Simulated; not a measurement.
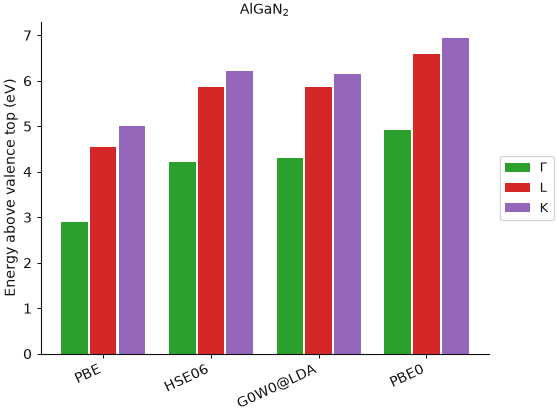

Lowest conduction level at each named k point, counted from the valence-band top at Γ, by several methods on one cell of AlGaN2, space group P3m1 (No. 156), 4 atoms in the cell, relaxed with r2SCAN; a = 3.143 Å, c = 5.093 Å (hexagonal axes). All runs are without spin-orbit coupling and carry no moments. The names follow the standardised cell of this lattice; in reduced coordinates of the cell that was run, L is (0.5, 0, 0.5) and K is (0.333, 0.333, 0). The cell is at 5 GPa in PBE.

| method | program | Γ (eV) | L (eV) | K (eV) |
| --- | --- | --- | --- | --- |
| PBE | unnamed code | 2.90 | 4.55 | 5.01 |
| HSE06 | unnamed code | 4.21 | 5.86 | 6.22 |
| G0W0@LDA | unnamed code | 4.31 | 5.87 | 6.14 |
| PBE0 | unnamed code | 4.92 | 6.59 | 6.95 |

### What does G0W0@HSE06 give? It was run as: HSE06, built-in PAW set, 6×6×4 k mesh, 420 eV cutoff, fixed occupations, G0W0 with empty bands 163, screening cutoff 140 eV and frequency treatment contour deformation.

It starts from HSE06, whose row gives 4.21 eV at Γ. G0W0@HSE06 gives 4.88 eV at Γ, 6.42 eV at L and 6.64 eV at K, which is +0.67 eV from HSE06 at Γ.

### Does G0W0@HSE06 shift these levels rigidly from HSE06?

The shifts are +0.67 eV at Γ, +0.56 eV at L and +0.42 eV at K, and at points that aren't plotted +0.70 eV (A), +0.53 eV (M) and +0.66 eV (H): over the named points that both runs hold, a spread of 0.28 eV on a mean of 0.59 eV, so one shift doesn't describe them.

### How do the methods rank at Γ?

From low to high: PBE 2.90, HSE06 4.21, G0W0@LDA 4.31, G0W0@HSE06 4.88, PBE0 4.92 eV. Too close to rank are HSE06 against G0W0@LDA and G0W0@HSE06 against PBE0.

Settings. PBE: built-in PAW set, 12×12×6 k mesh, 420 eV cutoff, Fermi-Dirac smearing of 0.02 eV. HSE06: built-in PAW set, 6×6×4 k mesh, 420 eV cutoff, fixed occupations. G0W0@LDA: LDA, built-in PAW set, 6×6×4 k mesh, 420 eV cutoff, fixed occupations, G0W0 with empty bands 163, screening cutoff 140 eV and frequency treatment contour deformation. PBE0: built-in PAW set, 6×6×4 k mesh, 420 eV cutoff, fixed occupations.

These are five of the 12 methods that were run on this cell. The cell comes from a database of computed structures, and whether it is the stable form of this composition wasn't checked. HSE06, G0W0@LDA, G0W0@HSE06 and PBE0: the PAW data sets were made with another functional. HSE06 and PBE0: the k mesh is thin for exact exchange. G0W0@LDA and G0W0@HSE06: the filled d shell of Ga makes GW gaps converge slowly, so they lie under their value at the basis limit. G0W0@LDA and G0W0@HSE06: the k mesh is thin for GW. LDA, GGA and most meta-GGA functionals understate gaps. The names follow the standardised cell of this lattice; in reduced coordinates of the cell that was run, A is (0, 0, 0.5), M is (0.5, 0, 0) and H is (0.333, 0.333, 0.5). The GW values are at finite bands, cutoffs and mesh, short of the basis limit.

Time and hardware: 5 timed runs behind this (inputs of 4 atoms) took 3.3 s to 5.1 min of wall time each (median 49 s), on 2 to 4 threads of various Arm Neoverse and Intel Xeon processors. For example: PBE single point, 3.3 s on 4 threads; HSE06 single point, 47 s on 4 threads; PBE0 single point, 49 s on 2 threads. Launch command of the longest: `dft run input.yaml --threads 2 --pin off --max-ram 3686MiB --backend cpu --events-out ev --progress --plain --runs-dir out`. The times give a sense of scale, and aren't a controlled comparison. The hosts were shared, and the program was a development build.
